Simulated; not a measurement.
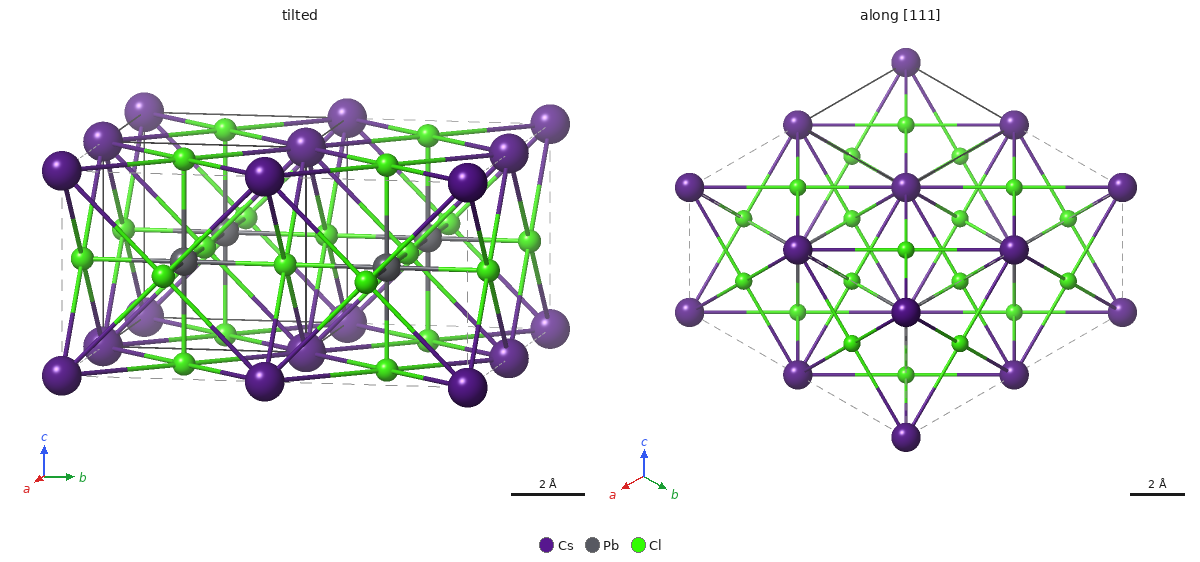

This ball-and-stick model is shown slightly off an axis and along [111]. The solid frame is a single conventional unit cell within a 2×2×1 block. Cell: a = 5.740 Å, b = 5.740 Å, c = 5.740 Å, α = 90.00°, β = 90.00°, γ = 90.00°.

What structure is drawn here?

The formula is CsPbCl₃. The symmetry is that of Pm-3m (No. 221), on a primitive cubic lattice. Among the common structure types it is cubic perovskite. Content of the cell: 1 Cs, 1 Pb, 3 Cl (Z = 1). Cs is linked to twelve Cl in a cuboctahedral arrangement at about 4.1 Å. About every Pb there are six Cl in an octahedral arrangement at about 2.9 Å. The neighbours of Cl are four Cs and two Pb in a distorted octahedral arrangement (about 4.1 Å to Cs, 2.9 Å to Pb). The bonds build a three-dimensional framework.

The structure comes from a structure as deposited in the Crystallography Open Database, with elements exchanged, so it need not be a known form of the compound. Earlier steps of the study may have refined or changed the cell and positions. The program was used for an electronic-structure calculation on it.

Run time: the run behind this (5 atoms in its input, 3 SCF iterations) needed 13 s of wall time on one thread of Arm Neoverse V2, with a peak memory of 0.43 GiB. Command: `dft run input.yaml --threads 1 --pin off --max-ram 2560MiB --backend cpu --events-out ev --progress --plain --runs-dir out`. The host was shared, and the program was a development build.
